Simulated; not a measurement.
# Calculations on SnO$_{2}$

**1. Relaxation**

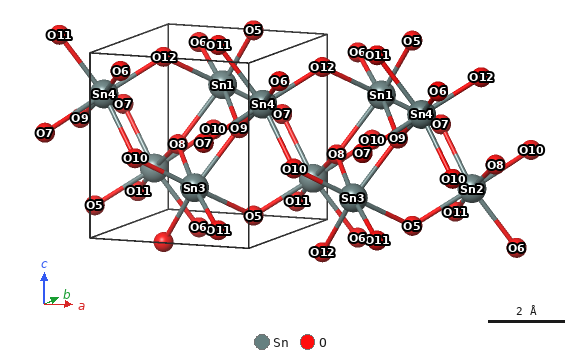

Starting structure of solid SnO2 (set up in Pbcn). Style: ball-and-stick. Shown: the cell of the calculation, repeated 2 × 1 × 1 with one cell outlined, slightly off an axis.

Case: volume × 0.88, shape and atoms relaxed.

Computed with DFT LDA, scalar-relativistic, plane waves, PAW.

Input
```yaml
crystal:
  lattice:
    - [4.5717063653, 0.0, 0.0]
    - [0.0, 5.3901852326, 0.0]
    - [0.0, 0.0, 4.9783921386]
  atoms:
    - { symbol: Sn, position: [0.5, 0.6789475301, 0.75] }
    - { symbol: Sn, position: [0.0, 0.8210524699, 0.25] }
    - { symbol: Sn, position: [0.5, 0.3210524699, 0.25] }
    - { symbol: Sn, position: [0.0, 0.1789475301, 0.75] }
    - { symbol: O, position: [0.7379903272, 0.591780968, 0.0702100986] }
    - { symbol: O, position: [0.2379903272, 0.908219032, 0.9297899014] }
    - { symbol: O, position: [0.7620096728, 0.908219032, 0.5702100986] }
    - { symbol: O, position: [0.2620096728, 0.591780968, 0.4297899014] }
    - { symbol: O, position: [0.7379903272, 0.408219032, 0.5702100986] }
    - { symbol: O, position: [0.2379903272, 0.091780968, 0.4297899014] }
    - { symbol: O, position: [0.7620096728, 0.091780968, 0.0702100986] }
    - { symbol: O, position: [0.2620096728, 0.408219032, 0.9297899014] }
basis:
  ecutwfc: 420
kpoints:
  mp_grid: { grid: [6, 6, 6] }
hamiltonian:
  xc: lda
scf:
  occupations: { method: gaussian, width: 0.02 }
output:
  forces: true
  stress: true
  eigenvalues: true
relax:
  adjacent_minimum: "off"
  f_tol: 0.01
  max_steps: 30
  cell: { stress_tol: 0.1, fix: [volume] }
```

Launched with:
```bash
dft run input.yaml --threads 2 --pin off --max-ram 5120MiB --backend cpu --events-out ev --progress --plain --runs-dir out
```

**What does the optimiser find from here?**

After 6 accepted moves (8 points after the start) the energy has fallen by 3.0 meV per atom. Largest force component: 0.11 eV/Å at the start, 0.00096 eV/Å at the end. The pressure goes from 33.29 to 30.17 GPa. At 2 points the geometry stayed and the basis and grid were re-selected for the new cell (energy shift of 0.2 meV per atom at most each time). The largest moves relative to the cell, 0.056 Å, are those of 8 atoms (O5, O6, O7, O8 and others). O8 goes along [−1 −3 2]. By element the largest moves are O 0.056 Å, Sn 0.051 Å. The drawn cell changes at constant volume: a 4.572 → 4.643 Å (+1.6 %), b 5.390 → 5.324 Å (−1.2 %), c 4.978 → 4.962 Å (−0.3 %). Near-neighbour distances that change, for instance: Sn1–O12 2.028 → 2.046 Å, Sn1–O5 1.986 → 1.997 Å, Sn1–O6 1.940 → 1.945 Å. Bond angles that change, for instance: O10–Sn4–O11 152.6° → 147.4°, O6–Sn4–O10 83.7° → 81.3°, O6–Sn4–O7 88.0° → 90.0°. The space group stays Pbcn (No. 60).

After the run, drawn alike:

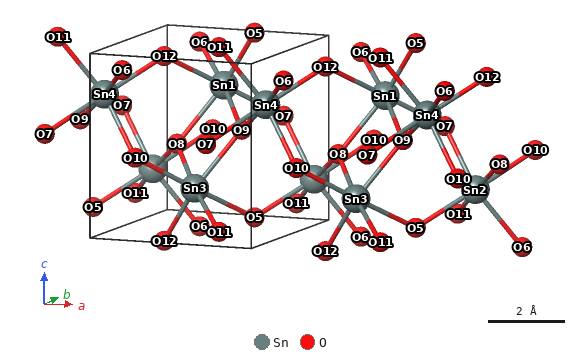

**2. Relaxation**

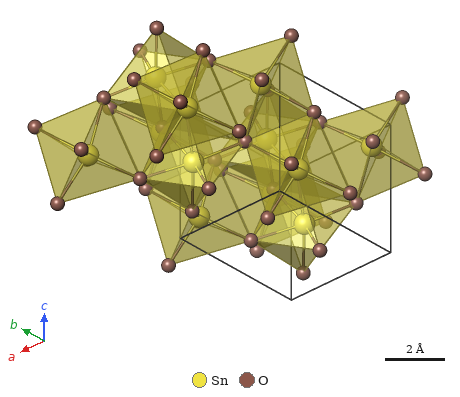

This is the input geometry for a relaxation of solid SnO2 (set up in Pbcn). A polyhedral model of the cell of the calculation, repeated 1 × 2 × 1 with one cell outlined, seen from a free direction.

Case: volume × 0.94, shape and atoms relaxed.

These are results of DFT LDA, scalar-relativistic, plane waves, PAW, not measurements.

The input:
```yaml
crystal:
  lattice:
    - [4.6143652395, 0.0, 0.0]
    - [0.0, 5.5684589003, 0.0]
    - [0.0, 0.0, 5.0999899029]
  atoms:
    - { symbol: Sn, position: [0.5, 0.6697997135, 0.75] }
    - { symbol: Sn, position: [0.0, 0.8302002865, 0.25] }
    - { symbol: Sn, position: [0.5, 0.3302002865, 0.25] }
    - { symbol: Sn, position: [0.0, 0.1697997135, 0.75] }
    - { symbol: O, position: [0.7332951527, 0.6016056101, 0.0760185017] }
    - { symbol: O, position: [0.2332951527, 0.8983943899, 0.9239814983] }
    - { symbol: O, position: [0.7667048473, 0.8983943899, 0.5760185017] }
    - { symbol: O, position: [0.2667048473, 0.6016056101, 0.4239814983] }
    - { symbol: O, position: [0.7332951527, 0.3983943899, 0.5760185017] }
    - { symbol: O, position: [0.2332951527, 0.1016056101, 0.4239814983] }
    - { symbol: O, position: [0.7667048473, 0.1016056101, 0.0760185017] }
    - { symbol: O, position: [0.2667048473, 0.3983943899, 0.9239814983] }
basis:
  ecutwfc: 420
kpoints:
  mp_grid: { grid: [6, 6, 6] }
hamiltonian:
  xc: lda
scf:
  occupations: { method: gaussian, width: 0.02 }
output:
  forces: true
  stress: true
  eigenvalues: true
relax:
  adjacent_minimum: "off"
  f_tol: 0.01
  max_steps: 30
  cell: { stress_tol: 0.1, fix: [volume] }
```

Command:
```bash
dft run input.yaml --threads 2 --pin off --max-ram 5120MiB --backend cpu --events-out ev --progress --plain --runs-dir out
```

### What does the optimiser find from here?

The largest moves relative to the cell, 0.028 Å, are those of 8 atoms (O5, O6, O7, O8 and others). O11 goes along [−1 −2 −1]. Largest moves by element: O 0.028 Å, Sn 0.020 Å. The drawn cell changes at constant volume: a 4.614 → 4.635 Å (+0.4 %), b 5.568 → 5.547 Å (−0.4 %), c 5.100 → 5.097 Å (0.0 %). Near-neighbour distances that change, for instance: Sn1–O12 2.057 → 2.063 Å, Sn1–O5 2.017 → 2.023 Å. Among the angles between lasting bonds that change: O10–Sn4–O11 158.3° → 156.0°. The space group stays Pbcn (No. 60). After 4 accepted moves (7 points after the start) the energy has fallen by 1.1 meV per atom. The largest force component goes from 0.11 to 0.00073 eV/Å. The pressure goes from 14.78 to 13.66 GPa. The line search rejected the trial step at point 3 of the run, counted from 0. The SCF was repeated twice at an unchanged geometry on a basis and grid sized afresh for the cell, which shifted the energy by less than 0.05 meV per atom at most. Cost: 2.4 min on 2 threads of Arm Neoverse V2, with other jobs on the host, peak memory 0.65 GiB.

History of the run:

```json
{"step": "0", "E − E(0), meV/atom": "0.00", "largest force component, eV/Å": "0.1100", "pressure, GPa": "14.78", "note": ""}
{"step": "1", "E − E(0), meV/atom": "-0.86", "largest force component, eV/Å": "0.0425", "pressure, GPa": "14.12", "note": ""}
{"step": "2", "E − E(0), meV/atom": "-1.07", "largest force component, eV/Å": "0.0338", "pressure, GPa": "13.74", "note": ""}
{"step": "3", "E − E(0), meV/atom": "-1.02", "largest force component, eV/Å": "0.0683", "pressure, GPa": "13.63", "note": "rejected"}
{"step": "4", "E − E(0), meV/atom": "-1.11", "largest force component, eV/Å": "0.0047", "pressure, GPa": "13.67", "note": ""}
{"step": "5", "E − E(0), meV/atom": "-1.14", "largest force component, eV/Å": "0.0047", "pressure, GPa": "13.68", "note": "same geometry, new basis"}
{"step": "6", "E − E(0), meV/atom": "-1.14", "largest force component, eV/Å": "0.0007", "pressure, GPa": "13.66", "note": ""}
{"step": "7", "E − E(0), meV/atom": "-1.14", "largest force component, eV/Å": "0.0007", "pressure, GPa": "13.66", "note": "same geometry, new basis"}
```

**3. A change**

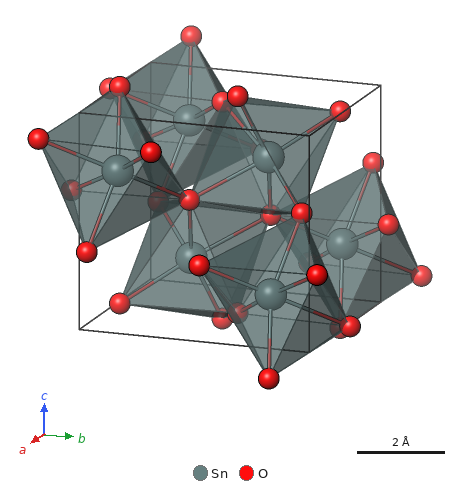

Reference structure: a crystal of SnO2 (set up in Pbcn). A polyhedral model of the cell of the calculation, seen slightly off an axis.

Computed with DFT LDA, scalar-relativistic, plane waves, PAW. (plane-wave cutoff 420 eV; k-point mesh 6 × 6 × 6; occupations gaussian; smearing width 0.02 eV; no spin polarisation)

Change: The volume is changed by −3.0 %. The cell's shape and the atoms are relaxed at that volume.

> Predict the response.

The volume changes by −3.0 %, with a 4.703 → 4.663 Å (−0.9 %), b 5.695 → 5.627 Å (−1.2 %), c 5.204 → 5.154 Å (−1.0 %). The largest moves relative to the cell, 0.023 Å, are those of O atoms. Largest moves by element: O 0.023 Å, Sn 0.014 Å. Near-neighbour distances before and after: O–Sn 2.022 → 2.001 Å, O–Sn 2.095 → 2.078 Å, O–Sn 2.053 → 2.038 Å. The space group stays Pbcn (No. 60). The energy rises by 6.7 meV per atom. Pressure: 0.0 GPa before, 6.4 GPa after.
